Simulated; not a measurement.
**Molecular dynamics of SiI3 (part 1 of 4)**

- system: SiI3 (16 atoms in the cell)
- method: DFT PBE+D3(BJ), scalar-relativistic, plane waves, PAW, no spin polarisation

The structure derives from an entry of the Crystallography Open Database. Some settings of this run were made unusual or wrong on purpose.

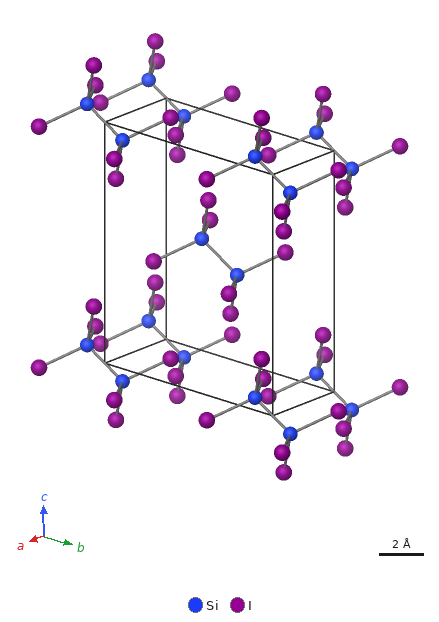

Fig. 1: The input geometry (ball-and-stick view of the cell of the calculation, seen slightly off an axis). Near neighbours in the crystal (not all of them lie inside the picture): Si has 3 I at 2.47 Å and 1 Si at 2.38 Å; I has 1 Si at 2.47 Å.

**Outcome**

| quantity | value |
| --- | --- |
| outcome | finished |
| mean temperature over the second half | 1580 K |
| trajectory | 30 steps, 360 fs |
| ensemble | nvt_langevin |
| temperature in the input | 1800.0 K |
| time step | 12.0 fs |
| space group of the start (tolerance 0.01 Å) | R-3 (148) |
| electrons treated | 220 |
| potential energy (free energy of the electrons) (last step) | −92704.9405 eV |
| Fermi energy (last step) | 4.224 eV |
| pressure (without the kinetic term) (last step) | −0.09 GPa |
| largest force (length of the vector) (last step) | 3.194 eV/Å |
| hardware | 4 threads of an x86-64 CPU, shared host |
| wall time | 78 s (CPU time 4.6 min) |
| peak memory | 0.97 GiB |

Some settings of this run were drawn to be unusual or wrong. It finished; results that depend on the unusual settings are not reference values. The k-point mesh is coarse (a preliminary or cheap run), so energies and forces are approximate. Warnings of the run: the SCF threshold is looser than advised for the printed stress. So short a trajectory is not equilibrated. The logged temperature at the start can lie below the typed one, since it is counted over all degrees of freedom.

**Input**
```yaml
crystal:
  lattice:
    - [-3.6418532835, -6.3078749207, 0.0]
    - [-3.6418532835, 2.1026249736, 7.5495498094]
    - [-7.2837065669, 4.2052499471, -7.5495498094]
  atoms:
    - { symbol: Si, position: [0.5, 0.39496, 0.55252] }
    - { symbol: Si, position: [0.0, 0.89496, 0.05252] }
    - { symbol: Si, position: [0.5, 0.60504, 0.44748] }
    - { symbol: Si, position: [0.0, 0.10504, 0.94748] }
    - { symbol: I, position: [0.676745, 0.825475, 0.082815] }
    - { symbol: I, position: [0.176745, 0.325475, 0.582815] }
    - { symbol: I, position: [0.166075, 0.668295, 0.925635] }
    - { symbol: I, position: [0.666075, 0.168295, 0.425635] }
    - { symbol: I, position: [0.65718, 0.49155, 0.74889] }
    - { symbol: I, position: [0.15718, 0.99155, 0.24889] }
    - { symbol: I, position: [0.323255, 0.174525, 0.917185] }
    - { symbol: I, position: [0.823255, 0.674525, 0.417185] }
    - { symbol: I, position: [0.833925, 0.331705, 0.074365] }
    - { symbol: I, position: [0.333925, 0.831705, 0.574365] }
    - { symbol: I, position: [0.34282, 0.50845, 0.25111] }
    - { symbol: I, position: [0.84282, 0.00845, 0.75111] }
basis:
  ecutwfc: 420
kpoints:
  mp_grid: { grid: [2, 1, 1], shift: [0.5, 0.0, 0.0] }
hamiltonian:
  xc: pbe
  dispersion: d3bj
scf:
  occupations: { method: fermi_dirac, width: 0.1551 }
  lower_state_search: "off"
  convergence: { dr2_threshold: 1.0e-07 }
output:
  forces: true
  stress: true
md:
  timestep: 12.0
  n_steps: 30
  ensemble: nvt_langevin
  temperature: 1800.0
  initial_velocities: maxwell_boltzmann
  seed: 3802
  friction: 0.005
```

Command:
```bash
dft run input.yaml --threads 4 --pin off --max-ram 5120MiB --backend cpu --events-out ev --progress --plain --runs-dir out
```

**The program's output**
```
Warning: md: disabling space-group detection — thermal motion breaks the input geometry's symmetry, so no spatial operation reduces the k-mesh or symmetrises the density; time reversal is kept, so that k and −k are solved as one point where they differ and the mesh holds both, and exact exchange and, on two spinor components, a DFT+U term hold to it where the run has them: on two components no moment then forms, and a state that bears one, which a typed moment (crystal.atoms[].spin; refused beside efield: under a hybrid functional) reaches, can lie lower, under hf by electronvolts; crystal.symmetry.detect: false (a key that needs symmetry detection or time reversal refuses this as the deck is read) with time_reversal: false beside it drops time reversal too
Warning: output.stress: scf.convergence.dr2_threshold = 1e-7 eV (the SCF's general default) is looser than the 1.6e-9 eV advised for a printed stress (1e-10 eV for each atom of the cell: 16). What an SCF threshold leaves in a stress goes as its square root, and in the free energy as the threshold itself, and one threshold admits the most on a small cell: of the crystals measured, under no hybrid functional and no lock of the moments, on runs that ended without the residual-converged pass, on stresses that held no estimate of that error, the worst erred by over 100 MPa in a component at 1e-7 eV an atom and by under 5 at 1e-10. Set scf.convergence.dr2_threshold to 1.6e-9 eV or tighter. The threshold is an SCF's pass mark: one that does not reach it within its budget of iterations ends unconverged, or closes short of it on a stop that the run arms, and scf.convergence.dr2_threshold's page says what that costs each kind of run
band count auto-derived: 137 (N_el = 220.0; filled up to band 110; 132 by the electrons, moments and atoms)
Engine: dft, x86_64-unknown-linux-gnu
Pseudopotentials: kind: paw
Pseudopotential: Si, paw, valence charge 4, recommended cutoff 420 eV (normal), Si.paw
Pseudopotential: I, paw, valence charge 17, recommended cutoff 420 eV (normal), I.paw
Functional definition: PBE
  parameter kappa = 0.804
  parameter beta = 0.06672455060314922
  exchange = pbe_x(kappa = kappa, mu = beta*pi^2/3)
  correlation = pbe_c(beta = beta)
Crystal: 16 atoms, lattice volume = 693.724 Å³
Basis set: ecut = 420 eV, 13599 PW (Γ), exchange–correlation on 100×120×160 points (8 copies of the dense FFT grid, shifted against one another)
Bands: 137, of which v1, the nominal top of the filled ones, is band 110 counted from 1 (109 counted from 0)
Symmetry: 1 space group operations
k-points: 1 of 2 (time reversal used)
Non-local potential: Si, projectors of the file, l = 0: 2, l = 1: 2, l = 2: 2
Non-local potential: I, projectors of the file, l = 0: 2, l = 1: 2, l = 2: 2, l = 3: 2
PAW form: soft (Blöchl's): semilocal exchange-correlation on the pseudo side does not see the compensation charge
PAW one-centre angular grid: Si, 110 points (default); XC on 64 Gauss nodes
PAW one-centre angular grid: I, 590 points (default); XC on 64 Gauss nodes
Initial density: superposition of atomic densities (neutral atoms: chi_scale 0, normalization atom), corrected by the library's trained network
Initial wavefunctions: pseudopotential atomic-orbital guess
Functional: x = pbe(κ = 0.804, μ = 0.2195149727645171), c = pbe(β = 0.06672455060314922)
SCF iter   1: F=—  HF=-92707.495549 eV  |F-HF|=—  |Δ(HF+E_count)|=         —  Δρ=1.07e-3  dr2=1.59e-2  ethr=1.77e-3  ⟨swp⟩=8.0  Hψ=619  notcnv=0  defer=1
preconditioner: auto → Resta (q_TF=auto, 2.253 Å⁻¹)  ε∞=3.1  [insulator: Δε(μ)=2.684 eV  Ē_g=9.831 eV  σ=0.155 eV  W_gap=1.00  n_scr=130 (ndim 8)  ℏωp=14.1 eV  f_vac=0.140  D(μ)=0.01/eV (n_scr^D=0)  ε∞_Penn≈3.1]
SCF iter   2: F=—  HF=-92707.506221 eV  |F-HF|=—  |Δ(HF+E_count)|=   1.07e-2  Δρ=7.48e-4  dr2=1.42e-2  ethr=7.21e-6  ⟨swp⟩=3.0  Hψ=375  notcnv=0  defer=1
SCF iter   3: F=—  HF=-92707.504361 eV  |F-HF|=—  |Δ(HF+E_count)|=   1.86e-3  Δρ=4.60e-4  dr2=3.59e-3  ethr=6.46e-6  ⟨swp⟩=1.0  Hψ=133  notcnv=0  defer=1
SCF iter   4: F=—  HF=-92707.504630 eV  |F-HF|=—  |Δ(HF+E_count)|=   2.69e-4  Δρ=2.01e-4  dr2=5.29e-4  ethr=1.63e-6  ⟨swp⟩=2.0  Hψ=167  notcnv=0  defer=1
SCF iter   5: F=—  HF=-92707.504883 eV  |F-HF|=—  |Δ(HF+E_count)|=   2.53e-4  Δρ=1.13e-4  dr2=3.81e-4  ethr=2.40e-7  ⟨swp⟩=2.0  Hψ=167  notcnv=0  defer=1
SCF iter   6: F=—  HF=-92707.504808 eV  |F-HF|=—  |Δ(HF+E_count)|=   7.47e-5  Δρ=3.39e-5  dr2=2.90e-5  ethr=1.73e-7  ⟨swp⟩=2.0  Hψ=156  notcnv=0  defer=1
SCF iter   7: F=—  HF=-92707.504517 eV  |F-HF|=—  |Δ(HF+E_count)|=   2.92e-4  Δρ=6.23e-6  dr2=7.44e-7  ethr=1.32e-8  ⟨swp⟩=2.0  Hψ=169  notcnv=0  defer=1
SCF iter   8: F=-92707.504517 eV  HF=-92707.504517 eV  |F-HF|=9.31e-10  |Δ(HF+E_count)|=   2.28e-8  Δρ=1.99e-6  dr2=3.01e-8  ethr=4.55e-11  ⟨swp⟩=4.0  Hψ=521  notcnv=0
SCF 1 converged in 8 iterations: F = -92707.504517 eV  dr2 = 3.01e-8
  greatest PAW one-centre occupation: 0.999 electrons in one spin orbital (limit 2), on the I atom at site 12 (counted from 0), in its partial waves of l = 2
md step     0: t =     0.00 fs  T =  1687.5 K  F+E_penalty+E_count = -92707.50451659 eV  E_kin = 3.490020 eV  P_inst = -0.0816 GPa  (8 SCF iters)
Initial density: handed on by an earlier stage of this run
Initial wavefunctions: those handed on with the density
iter 1 solved again at ethr=1.55e-4 eV; its pass at ethr=3.10e-3 eV (dr2=3.41e-1 eV) is discarded
SCF iter   1: F=—  HF=-92706.861247 eV  |F-HF|=—  |Δ(HF+E_count)|=         —  Δρ=5.34e-3  dr2=3.43e-1  ethr=1.55e-4  ⟨swp⟩=2.0  Hψ=902  notcnv=0
preconditioner: auto → Resta (q_TF=auto, 2.253 Å⁻¹)  ε∞=3.1  [insulator: Δε(μ)=2.628 eV  Ē_g=9.839 eV  σ=0.155 eV  W_gap=1.00  n_scr=130 (ndim 8)  ℏωp=14.1 eV  f_vac=0.145  D(μ)=0.01/eV (n_scr^D=0)  ε∞_Penn≈3.1]
SCF iter   2: F=—  HF=-92706.781332 eV  |F-HF|=—  |Δ(HF+E_count)|=   7.99e-2  Δρ=2.63e-3  dr2=6.32e-2  ethr=1.55e-4  ⟨swp⟩=2.0  Hψ=176  notcnv=0
SCF iter   3: F=—  HF=-92706.769571 eV  |F-HF|=—  |Δ(HF+E_count)|=   1.18e-2  Δρ=8.16e-4  dr2=6.55e-3  ethr=2.87e-5  ⟨swp⟩=2.0  Hψ=162  notcnv=0
SCF iter   4: F=—  HF=-92706.769701 eV  |F-HF|=—  |Δ(HF+E_count)|=   1.30e-4  Δρ=2.11e-4  dr2=5.32e-4  ethr=2.98e-6  ⟨swp⟩=2.0  Hψ=213  notcnv=0
SCF iter   5: F=—  HF=-92706.769823 eV  |F-HF|=—  |Δ(HF+E_count)|=   1.22e-4  Δρ=6.96e-5  dr2=6.51e-5  ethr=2.42e-7  ⟨swp⟩=2.0  Hψ=233  notcnv=0
SCF iter   6: F=—  HF=-92706.769546 eV  |F-HF|=—  |Δ(HF+E_count)|=   2.77e-4  Δρ=2.91e-5  dr2=1.24e-5  ethr=2.96e-8  ⟨swp⟩=2.0  Hψ=224  notcnv=0
SCF iter   7: F=—  HF=-92706.769550 eV  |F-HF|=—  |Δ(HF+E_count)|=   3.53e-6  Δρ=6.78e-6  dr2=5.38e-7  ethr=5.64e-9  ⟨swp⟩=2.0  Hψ=187  notcnv=0
SCF iter   8: F=—  HF=-92706.769550 eV  |F-HF|=—  |Δ(HF+E_count)|=   8.32e-7  Δρ=2.86e-6  dr2=1.03e-7  ethr=4.55e-11  ⟨swp⟩=5.0  Hψ=447  notcnv=0
SCF iter   9: F=-92706.769550 eV  HF=-92706.769550 eV  |F-HF|=6.16e-9  |Δ(HF+E_count)|=   6.89e-8  Δρ=8.62e-7  dr2=1.09e-8  ethr=4.55e-11  ⟨swp⟩=4.0  Hψ=411  notcnv=0
SCF 2 converged in 9 iterations: F = -92706.769550 eV  dr2 = 1.09e-8
  greatest PAW one-centre occupation: 0.999 electrons in one spin orbital (limit 2), on the I atom at site 6 (counted from 0), in its partial waves of l = 2
md step     1: t =    12.00 fs  T =  1179.8 K  F+E_penalty+E_count = -92706.76955044 eV  E_kin = 2.439945 eV  P_inst = 0.1241 GPa  (9 SCF iters, 5 dispersion substeps)
[... from here on the SCF iterations and repeated set-up lines of each step are left out, up to the last step ...]
SCF 3 converged in 8 iterations: F = -92706.329440 eV  dr2 = 1.95e-8
md step     2: t =    24.00 fs  T =  1011.8 K  F+E_penalty+E_count = -92706.32944018 eV  E_kin = 2.092664 eV  P_inst = 0.3754 GPa  (8 SCF iters, 5 dispersion substeps)
SCF 4 converged in 8 iterations: F = -92706.649840 eV  dr2 = 4.29e-8
md step     3: t =    36.00 fs  T =  1258.8 K  F+E_penalty+E_count = -92706.64984034 eV  E_kin = 2.603495 eV  P_inst = 0.2810 GPa  (8 SCF iters, 5 dispersion substeps)
SCF 5 converged in 8 iterations: F = -92706.497633 eV  dr2 = 6.44e-8
md step     4: t =    48.00 fs  T =   890.6 K  F+E_penalty+E_count = -92706.49763308 eV  E_kin = 1.841882 eV  P_inst = 0.0460 GPa  (8 SCF iters, 5 dispersion substeps)
SCF 6 converged in 8 iterations: F = -92706.490597 eV  dr2 = 2.40e-8
md step     5: t =    60.00 fs  T =   986.7 K  F+E_penalty+E_count = -92706.49059678 eV  E_kin = 2.040730 eV  P_inst = -0.0700 GPa  (8 SCF iters, 5 dispersion substeps)
SCF 7 converged in 7 iterations: F = -92706.290378 eV  dr2 = 9.79e-8
md step     6: t =    72.00 fs  T =   920.0 K  F+E_penalty+E_count = -92706.29037756 eV  E_kin = 1.902651 eV  P_inst = 0.0504 GPa  (7 SCF iters, 5 dispersion substeps)
SCF 8 converged in 8 iterations: F = -92706.149827 eV  dr2 = 1.90e-8
md step     7: t =    84.00 fs  T =   848.7 K  F+E_penalty+E_count = -92706.14982735 eV  E_kin = 1.755344 eV  P_inst = 0.3239 GPa  (8 SCF iters, 5 dispersion substeps)
SCF 9 converged in 7 iterations: F = -92706.005567 eV  dr2 = 8.24e-8
md step     8: t =    96.00 fs  T =   758.6 K  F+E_penalty+E_count = -92706.00556720 eV  E_kin = 1.568975 eV  P_inst = 0.6574 GPa  (7 SCF iters, 5 dispersion substeps)
SCF 10 converged in 8 iterations: F = -92706.026038 eV  dr2 = 1.48e-8
md step     9: t =   108.00 fs  T =   943.0 K  F+E_penalty+E_count = -92706.02603802 eV  E_kin = 1.950367 eV  P_inst = 0.9652 GPa  (8 SCF iters, 5 dispersion substeps)
SCF 11 converged in 8 iterations: F = -92705.812447 eV  dr2 = 7.89e-8
md step    10: t =   120.00 fs  T =   975.6 K  F+E_penalty+E_count = -92705.81244746 eV  E_kin = 2.017686 eV  P_inst = 1.3208 GPa  (8 SCF iters, 5 dispersion substeps)
SCF 12 converged in 8 iterations: F = -92705.359612 eV  dr2 = 3.38e-8
md step    11: t =   132.00 fs  T =   852.6 K  F+E_penalty+E_count = -92705.35961234 eV  E_kin = 1.763290 eV  P_inst = 1.7278 GPa  (8 SCF iters, 5 dispersion substeps)
SCF 13 converged in 8 iterations: F = -92705.893962 eV  dr2 = 2.50e-8
md step    12: t =   144.00 fs  T =  1340.7 K  F+E_penalty+E_count = -92705.89396188 eV  E_kin = 2.772789 eV  P_inst = 1.6247 GPa  (8 SCF iters, 5 dispersion substeps)
SCF 14 converged in 8 iterations: F = -92705.628876 eV  dr2 = 3.70e-8
md step    13: t =   156.00 fs  T =  1314.1 K  F+E_penalty+E_count = -92705.62887550 eV  E_kin = 2.717727 eV  P_inst = 1.6267 GPa  (8 SCF iters, 5 dispersion substeps)
SCF 15 converged in 8 iterations: F = -92705.378603 eV  dr2 = 4.43e-8
md step    14: t =   168.00 fs  T =  1476.9 K  F+E_penalty+E_count = -92705.37860309 eV  E_kin = 3.054417 eV  P_inst = 1.8820 GPa  (8 SCF iters, 5 dispersion substeps)
SCF 16 converged in 8 iterations: F = -92705.428514 eV  dr2 = 1.09e-8
md step    15: t =   180.00 fs  T =  1602.0 K  F+E_penalty+E_count = -92705.42851413 eV  E_kin = 3.313217 eV  P_inst = 2.1272 GPa  (8 SCF iters, 5 dispersion substeps)
SCF 17 converged in 9 iterations: F = -92705.771947 eV  dr2 = 9.77e-9
md step    16: t =   192.00 fs  T =  1861.6 K  F+E_penalty+E_count = -92705.77194719 eV  E_kin = 3.850007 eV  P_inst = 2.1869 GPa  (9 SCF iters, 5 dispersion substeps)
SCF 18 converged in 8 iterations: F = -92704.868980 eV  dr2 = 2.36e-8
md step    17: t =   204.00 fs  T =  1416.1 K  F+E_penalty+E_count = -92704.86897997 eV  E_kin = 2.928629 eV  P_inst = 2.3168 GPa  (8 SCF iters, 5 dispersion substeps)
SCF 19 converged in 8 iterations: F = -92704.597984 eV  dr2 = 4.28e-8
md step    18: t =   216.00 fs  T =  1166.3 K  F+E_penalty+E_count = -92704.59798383 eV  E_kin = 2.412026 eV  P_inst = 1.8196 GPa  (8 SCF iters, 5 dispersion substeps)
SCF 20 converged in 8 iterations: F = -92704.533652 eV  dr2 = 1.25e-8
md step    19: t =   228.00 fs  T =  1221.0 K  F+E_penalty+E_count = -92704.53365192 eV  E_kin = 2.525133 eV  P_inst = 1.1216 GPa  (8 SCF iters, 5 dispersion substeps)
SCF 21 converged in 9 iterations: F = -92704.418382 eV  dr2 = 1.24e-8
md step    20: t =   240.00 fs  T =  1019.8 K  F+E_penalty+E_count = -92704.41838205 eV  E_kin = 2.109093 eV  P_inst = 0.5004 GPa  (9 SCF iters, 5 dispersion substeps)
SCF 22 converged in 8 iterations: F = -92704.169371 eV  dr2 = 4.16e-8
md step    21: t =   252.00 fs  T =  1006.2 K  F+E_penalty+E_count = -92704.16937067 eV  E_kin = 2.081015 eV  P_inst = 0.2494 GPa  (8 SCF iters, 5 dispersion substeps)
SCF 23 converged in 8 iterations: F = -92703.806311 eV  dr2 = 1.78e-8
md step    22: t =   264.00 fs  T =  1068.6 K  F+E_penalty+E_count = -92703.80631052 eV  E_kin = 2.210087 eV  P_inst = 0.2773 GPa  (8 SCF iters, 5 dispersion substeps)
SCF 24 converged in 8 iterations: F = -92704.125806 eV  dr2 = 1.94e-8
md step    23: t =   276.00 fs  T =  1189.2 K  F+E_penalty+E_count = -92704.12580588 eV  E_kin = 2.459421 eV  P_inst = -0.0497 GPa  (8 SCF iters, 5 dispersion substeps)
SCF 25 converged in 8 iterations: F = -92704.692967 eV  dr2 = 6.58e-8
md step    24: t =   288.00 fs  T =  1641.4 K  F+E_penalty+E_count = -92704.69296748 eV  E_kin = 3.394652 eV  P_inst = -0.2427 GPa  (8 SCF iters, 5 dispersion substeps)
SCF 26 converged in 8 iterations: F = -92704.147777 eV  dr2 = 5.80e-8
md step    25: t =   300.00 fs  T =  1717.4 K  F+E_penalty+E_count = -92704.14777720 eV  E_kin = 3.551867 eV  P_inst = 0.3122 GPa  (8 SCF iters, 5 dispersion substeps)
SCF 27 converged in 8 iterations: F = -92704.221046 eV  dr2 = 6.37e-8
md step    26: t =   312.00 fs  T =  1643.2 K  F+E_penalty+E_count = -92704.22104636 eV  E_kin = 3.398458 eV  P_inst = 0.7344 GPa  (8 SCF iters, 5 dispersion substeps)
SCF 28 converged in 8 iterations: F = -92704.326194 eV  dr2 = 5.48e-8
md step    27: t =   324.00 fs  T =  1897.1 K  F+E_penalty+E_count = -92704.32619429 eV  E_kin = 3.923482 eV  P_inst = 1.2477 GPa  (8 SCF iters, 5 dispersion substeps)
SCF 29 converged in 8 iterations: F = -92704.650306 eV  dr2 = 9.12e-8
md step    28: t =   336.00 fs  T =  2317.7 K  F+E_penalty+E_count = -92704.65030614 eV  E_kin = 4.793289 eV  P_inst = 1.3639 GPa  (8 SCF iters, 5 dispersion substeps)
SCF 30 converged in 8 iterations: F = -92704.951731 eV  dr2 = 3.50e-8
md step    29: t =   348.00 fs  T =  2246.6 K  F+E_penalty+E_count = -92704.95173075 eV  E_kin = 4.646236 eV  P_inst = 0.9368 GPa  (8 SCF iters, 5 dispersion substeps)
iter 1 solved again at ethr=1.42e-4 eV; its pass at ethr=3.10e-3 eV (dr2=3.12e-1 eV) is discarded
SCF iter   1: F=—  HF=-92705.021960 eV  |F-HF|=—  |Δ(HF+E_count)|=         —  Δρ=5.54e-3  dr2=3.13e-1  ethr=1.42e-4  ⟨swp⟩=3.0  Hψ=832  notcnv=0
preconditioner: auto → Resta (q_TF=auto, 2.253 Å⁻¹)  ε∞=3.1  [insulator: Δε(μ)=1.749 eV  Ē_g=9.727 eV  σ=0.155 eV  W_gap=0.99  n_scr=130 (ndim 8)  ℏωp=14.1 eV  f_vac=0.193  D(μ)=0.14/eV (n_scr^D=0)  ε∞_Penn≈3.1]
SCF iter   2: F=—  HF=-92704.949104 eV  |F-HF|=—  |Δ(HF+E_count)|=   7.29e-2  Δρ=2.64e-3  dr2=5.32e-2  ethr=1.42e-4  ⟨swp⟩=3.0  Hψ=247  notcnv=0
SCF iter   3: F=—  HF=-92704.940320 eV  |F-HF|=—  |Δ(HF+E_count)|=   8.78e-3  Δρ=7.75e-4  dr2=5.21e-3  ethr=2.42e-5  ⟨swp⟩=3.0  Hψ=193  notcnv=0
SCF iter   4: F=—  HF=-92704.940721 eV  |F-HF|=—  |Δ(HF+E_count)|=   4.02e-4  Δρ=1.84e-4  dr2=4.37e-4  ethr=2.37e-6  ⟨swp⟩=2.0  Hψ=168  notcnv=0
SCF iter   5: F=—  HF=-92704.940872 eV  |F-HF|=—  |Δ(HF+E_count)|=   1.51e-4  Δρ=6.98e-5  dr2=6.86e-5  ethr=1.99e-7  ⟨swp⟩=2.0  Hψ=227  notcnv=0
SCF iter   6: F=—  HF=-92704.940537 eV  |F-HF|=—  |Δ(HF+E_count)|=   3.35e-4  Δρ=2.43e-5  dr2=6.95e-6  ethr=3.12e-8  ⟨swp⟩=2.0  Hψ=248  notcnv=0
SCF iter   7: F=—  HF=-92704.940543 eV  |F-HF|=—  |Δ(HF+E_count)|=   5.90e-6  Δρ=7.57e-6  dr2=8.27e-7  ethr=3.16e-9  ⟨swp⟩=2.0  Hψ=213  notcnv=0
SCF iter   8: F=-92704.940544 eV  HF=-92704.940544 eV  |F-HF|=8.45e-8  |Δ(HF+E_count)|=   5.69e-7  Δρ=2.86e-6  dr2=8.82e-8  ethr=4.55e-11  ⟨swp⟩=5.0  Hψ=466  notcnv=0
SCF 31 converged in 8 iterations: F = -92704.940544 eV  dr2 = 8.82e-8
md step    30: t =   360.00 fs  T =  2269.5 K  F+E_penalty+E_count = -92704.94054386 eV  E_kin = 4.693590 eV  P_inst = 0.6346 GPa  (8 SCF iters, 5 dispersion substeps)
```

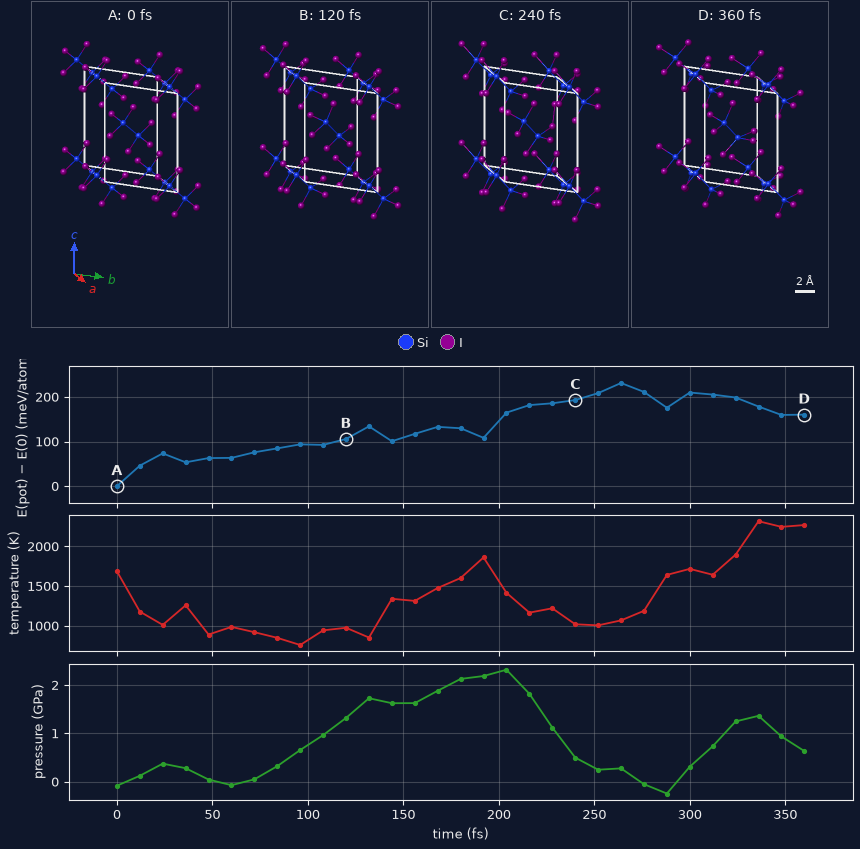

Fig. 2: Frames of the molecular dynamics (ball-and-stick, simulation cell, seen slightly off an axis) above the curves, on which the letters mark them. The trajectory kept here has 31 frames over 360 fs. The temperature starts at 1688 K, ranges from 759 to 2318 K and averages 1580 K over the second half. The potential energy ends 160.2 meV/atom above its first value. With the common drift removed, the root-mean-square displacement is 0.65 Å, and I15 has moved furthest (1.15 Å).
